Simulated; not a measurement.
# NdSb: what the fields show

The calculation's input:

```
crystal:
  lattice:
    - [0.0, 3.169, 3.169]
    - [3.169, 0.0, 3.169]
    - [3.169, 3.169, 0.0]
  atoms:
    - { symbol: Nd, position: [-0.010435, -0.001356, 0.011087], spin: 3.0 }
    - { symbol: Sb, position: [0.50657, 0.508025, 0.496298] }
hamiltonian:
  xc: pbe
  pseudopotentials: { kind: paw }
magnetization:
  spin_polarized: true
kpoints:
  mp_grid: { grid: [7, 7, 7] }
scf:
  occupations: { method: fermi_dirac, width: 0.05 }
output:
  forces: true
  stress: true
  eigenvalues: true
  write_density: true
  write_potential: true
  elf: true
  volumetric_format: npy
```

Command:

```sh
dft run input.yaml --threads 2 --pin off --max-ram 5120MiB --backend cpu --events-out ev --progress --plain --runs-dir out
```

Below, planes, directions and counts refer to the conventional cell (a = 4.48 Å, b = 4.48 Å, c = 4.48 Å, α = 60.00°, β = 60.00°, γ = 60.00°).

Space group P1; changed on purpose from its base cell (atoms moved at random by about 0.05 A); computed pressure about 2 GPa in this cell; the SCF solution may not be the lowest one; no Hubbard U on the f states and no spin–orbit coupling; the program warned that an open shell was started evenly filled; spin-polarised.

These are results of Kohn-Sham DFT of a periodic cell, PBE, built-in PAW, not measurements.

In a PAW calculation such maps are meaningful between the atoms, not at the nuclei.

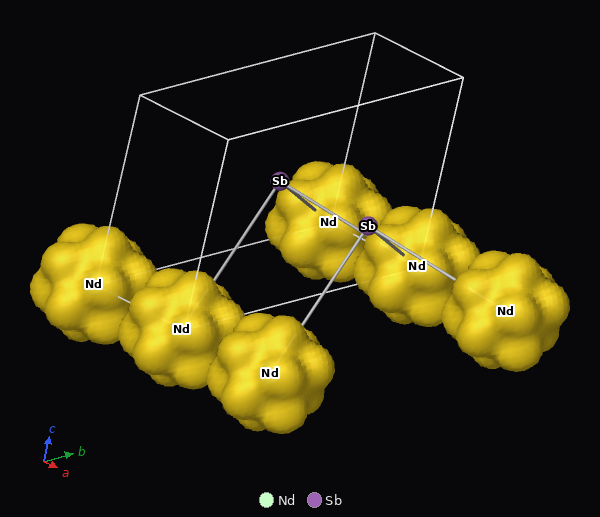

Figure 1. Isosurfaces of the spin density (up minus down) at +0.06 (yellow) and −0.06 e/Å³ (cyan), seen slightly off an axis. Sticks mark near contacts.

Q: Describe the spin distribution.

A: The largest spin moments sit on Nd: +3.1 μB in one cell of 2 atoms, with smaller moments on Sb (up to −0.09 μB): parallel main moments, as the calculation's own cell holds one site of this kind. The cell of the calculation (2 atoms) carries 3.1 μB of net spin moment. Only one sign reaches the isovalue.

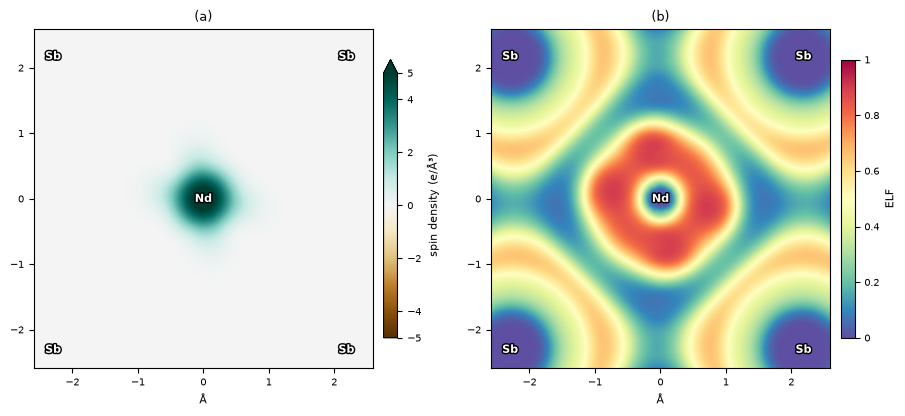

Figure 2. (a) spin density; (b) electron localisation function on the (110) plane of the conventional cell.

Q: Interpret the plot.

A:
- Atoms in the plane: Nd and Sb.
- Nd–Sb (3.09 Å): the ELF peaks at about 0.55 in the valence shell of Sb, 1.3 Å from its nucleus, and drops to about 0.20 between the two atoms: no shared electron pair shows on this line.
- Nd–Sb (3.16 Å): the ELF peaks at about 0.60 in the valence shell of Sb, 1.3 Å from its nucleus, and drops to about 0.20 between the two atoms; no shared electron pair shows on this line.
- Nd–Sb (3.25 Å): the ELF peaks at about 0.60 in the valence shell of Sb, 1.3 Å from its nucleus, and drops to about 0.20 between the two atoms.
- The features right at Nd lie inside the PAW spheres, where the map follows smoothed inner orbitals and isn't to be read closely.

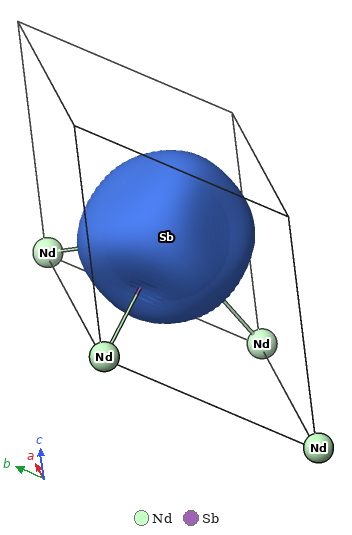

Figure 3. Isosurface of the electron localisation function at 0.55 (blue), seen at an oblique angle. Core shells and regions of very low density are left out. Sticks mark near contacts.

Q: Where are the electrons localised?

A: The surface consists of one region wrapped around Sb (its valence shell), counted in one cell of 2 atoms. Any copies at cell faces, edges or corners count once. Along the contacts the grid gives the following. Nd–Sb (3.15 Å): the ELF peaks at about 0.60 in the valence shell of Sb, 1.3 Å from its nucleus, and drops to about 0.20 between the two atoms: no shared electron pair shows on this line.
